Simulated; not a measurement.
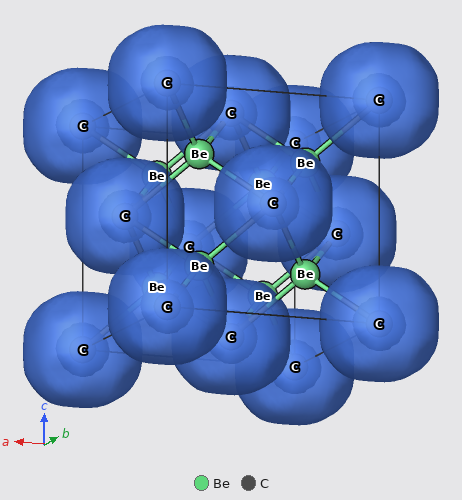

Be2C. Isosurface of the ELF at 0.65 (blue), seen at an oblique angle. Only the valence region is drawn (cores and ρ < 0.01 e/Å³ removed). Sticks mark near contacts.

Space group Fm-3m; a cell that goes back to a database of computed crystals (as listed there, or changed since), not necessarily the ambient phase; started from the database structure prototype, which need not be the ambient phase.

These are results of DFT, r2SCAN, plane waves, PAW, not measurements.

```xyz
12
Lattice="4.3210 0.0000 0.0000 0.0000 4.3210 0.0000 0.0000 0.0000 4.3210" Properties=species:S:1:pos:R:3 pbc="T T T"
Be    3.2407    1.0802    1.0802
Be    1.0802    3.2407    1.0802
Be    1.0802    1.0802    3.2407
Be    3.2407    3.2407    3.2407
Be    1.0802    1.0802    1.0802
Be    3.2407    3.2407    1.0802
Be    3.2407    1.0802    3.2407
Be    1.0802    3.2407    3.2407
C     0.0000    0.0000    0.0000
C     2.1605    2.1605    0.0000
C     2.1605    0.0000    2.1605
C     0.0000    2.1605    2.1605
```

Question: Identify the bonds, lone pairs and shells in this picture.

Answer: At this value the surface marks out four regions wrapped around C (the valence shell of each), counted in one cell of 12 atoms. Any copies at cell faces, edges or corners count once.

Values along some short contacts:
Be–C (1.87 Å): the ELF peaks at about 0.85 in the valence shell of C, 0.8 Å from its nucleus, and is about 0.85 at the midpoint.

Cost: the r2SCAN single point behind this (3 atoms in its input) took 1.2 s (wall time) on 2 threads of Arm Neoverse V1, with a peak memory of 0.32 GiB. Launch command: `dft run input.yaml --threads 2 --pin off --max-ram 2211MiB --backend cpu --events-out ev --progress --plain --runs-dir out`. The host was shared with other jobs. The program was a development build.
